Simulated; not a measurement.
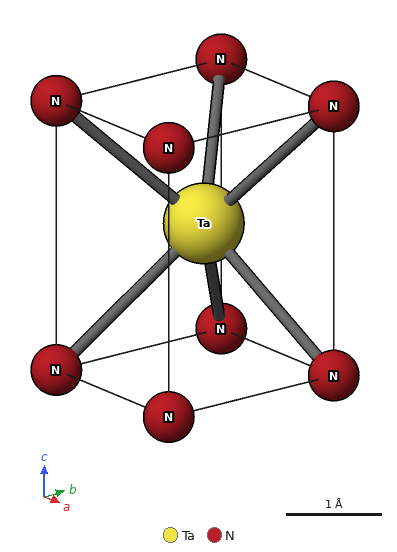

This is a symmetric starting cell of TaN. A ball-and-stick model of the cell of the calculation, seen slightly off an axis.

Computed with DFT PBE, scalar-relativistic, plane waves, PAW. (plane-wave cutoff 420 eV; k-point mesh 18 × 18 × 14; occupations gaussian; smearing width 0.1 eV; no spin polarisation)

Now this is done to it. The cell is strained by −0.5 % along c and +2.5 % across it (volume +4.5 %), the atoms keeping their fractional coordinates. No relaxation follows. The starting cell wasn't computed here and needn't be at equilibrium, so the pressure needn't be due to the change alone.

The input:
```yaml
crystal:
  lattice:
    - [3.0114782098, 0.0, 0.0]
    - [-1.5057391049, 2.6080166327, 0.0]
    - [0.0, 0.0, 2.86861383]
  atoms:
    - { symbol: Ta, position: [0.3333333333, 0.6666666667, 0.5] }
    - { symbol: "N", position: [0.0, 0.0, 0.0] }
basis:
  ecutwfc: 420
kpoints:
  mp_grid: { grid: [18, 18, 14] }
hamiltonian:
  xc: pbe
scf:
  occupations: { method: gaussian, width: 0.1 }
output:
  forces: true
  stress: true
  eigenvalues: true
```

Run as
```bash
dft run input.yaml --threads 1 --pin off --max-ram 1331MiB --backend cpu --events-out ev --progress --plain --runs-dir out
```

### What is the effect?

The pressure is −8.9 GPa (not all of it need come from the change, since the unchanged cell can be under pressure at this level too). The principal stresses (compression positive) are 2.5 GPa along c and −14.6 GPa across it. All forces vanish by symmetry. Among the bonded contacts that change: Ta–Ta 2.938 → 3.011 Å, N–Ta 2.226 → 2.254 Å, Ta–Ta 2.883 → 2.869 Å. The space group stays P-6m2 (No. 187).

The changed structure in the same view:

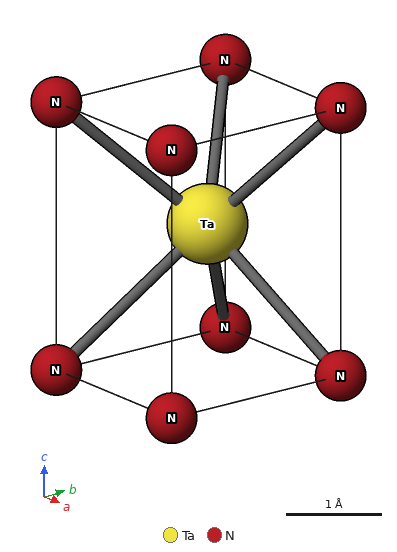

Cost: the PBE single point behind this (2 atoms in its input) took 15 s (wall time) on one thread (processor not recorded). The program was a development build.
